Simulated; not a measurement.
Start from this file.

```
CELL_PARAMETERS angstrom
5.15000 0.00000 0.00000
0.00000 5.15000 0.00000
0.00000 0.00000 5.15000
ATOMIC_POSITIONS crystal
Pr 0.00000 0.00000 0.00000
N 0.50000 0.00000 0.00000
Pr 0.00000 0.50000 0.50000
N 0.50000 0.50000 0.50000
Pr 0.50000 0.00000 0.50000
N 0.00000 0.00000 0.50000
Pr 0.50000 0.50000 0.00000
N 0.00000 0.50000 0.00000
```

Q: What does this file describe?

A: The structure is one of PrN. Space group: Fm-3m (No. 225). Lattice: face-centred cubic. In terms of structure types, this is rock salt (NaCl type). In the cell are 4 Pr, 4 N, which makes 4 formula units. Each Pr is bonded to six N in an octahedral arrangement at 2.58 Å. The neighbours of N are six Pr in an octahedral arrangement at 2.58 Å. The bonds build a three-dimensional framework.

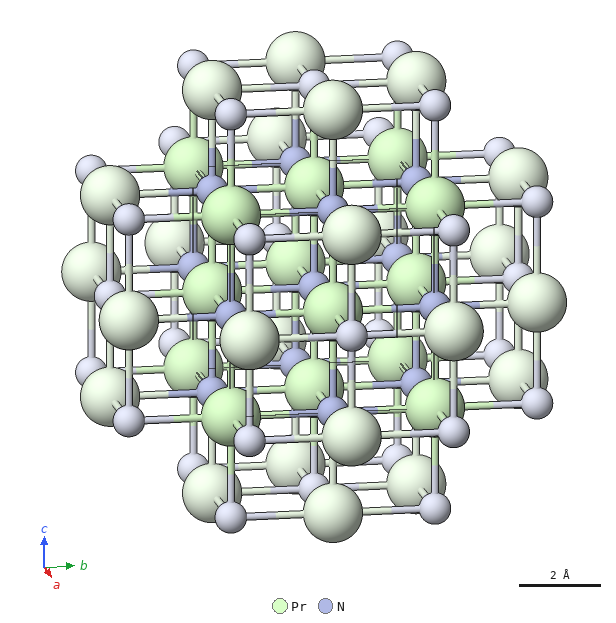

Shown here is a ball-and-stick view of the crystal, taken slightly off an axis. The wireframe shows the conventional unit cell. Every bond is drawn to its end, so some atoms lie outside the box, in fainter colours. Colours: praseodymium light green, nitrogen light blue.

The structure was taken from a structure as deposited in the Crystallography Open Database. Earlier steps of the study may have refined or changed the cell and positions. The program was used for an electronic-structure calculation on it.

At this level of theory the cell isn't at rest (stretched, at -16 GPa), so its distances can differ from those at equilibrium, the more so the softer the solid.

Cost: the run behind this (2 atoms in its input) needed 65 s (wall time) on one thread (processor not recorded). The program was a development build.
